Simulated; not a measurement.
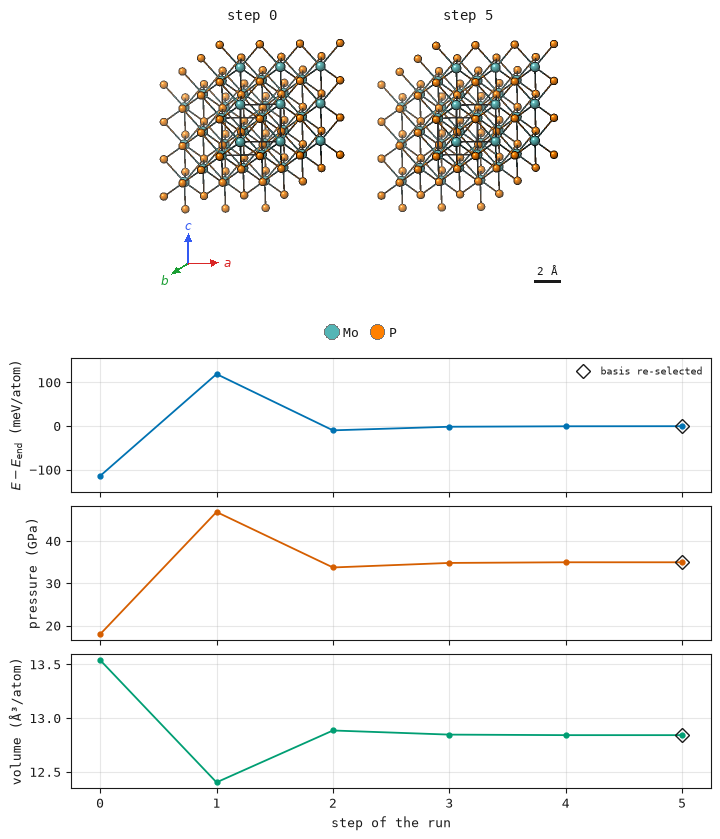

First and last geometry of a relaxation of solid MoP (set up in P-6m2), with the history of the run. Style: ball-and-stick. Shown: the cell of the calculation, repeated 2 × 3 × 2 with one cell outlined, from a free direction.

Case: relaxed at 35 GPa.

Level of theory: DFT PBE, scalar-relativistic, plane waves, PAW. (plane-wave cutoff 420 eV; k-point mesh 18 × 18 × 14; occupations fermi dirac; smearing width 0.15 eV; target pressure 35 GPa; no spin polarisation; cell and atoms relaxed; force threshold 0.001 eV/Å; at most 60 steps)

What do the curves and the structures tell?

Answer. It converged. The atoms keep their places relative to the cell (all moves are under 0.005 Å). The drawn cell changes as follows: a = b 3.151 → 3.083 Å (−2.1 %), c 3.150 → 3.120 Å (−1.0 %); the volume changes by −5.2 %. Among the contacts that change: Mo–P 2.406 → 2.367 Å. The space group stays P-6m2 (No. 187). Over 4 accepted moves (5 points after the start) the energy rises by 114 meV per atom. With the target pressure of 35 GPa, the enthalpy E + pV changes by −38.6 meV per atom. All forces vanish by symmetry, so only the cell relaxes. The pressure goes from 18.00 to 35.00 GPa. The SCF was repeated once at an unchanged geometry on a basis and grid sized afresh for the cell, which shifted the energy by 0.2 meV per atom at most.

Timing: the PBE cell relaxation behind this (2 atoms in its input) took 68 s on one thread of AMD EPYC 7R43 (Zen 3), with a peak memory of 0.49 GiB. Launch command: `dft run input.yaml --threads 1 --pin off --max-ram 3072MiB --backend cpu --events-out ev --progress --plain --runs-dir out`. The host was shared, and the program was a development build.
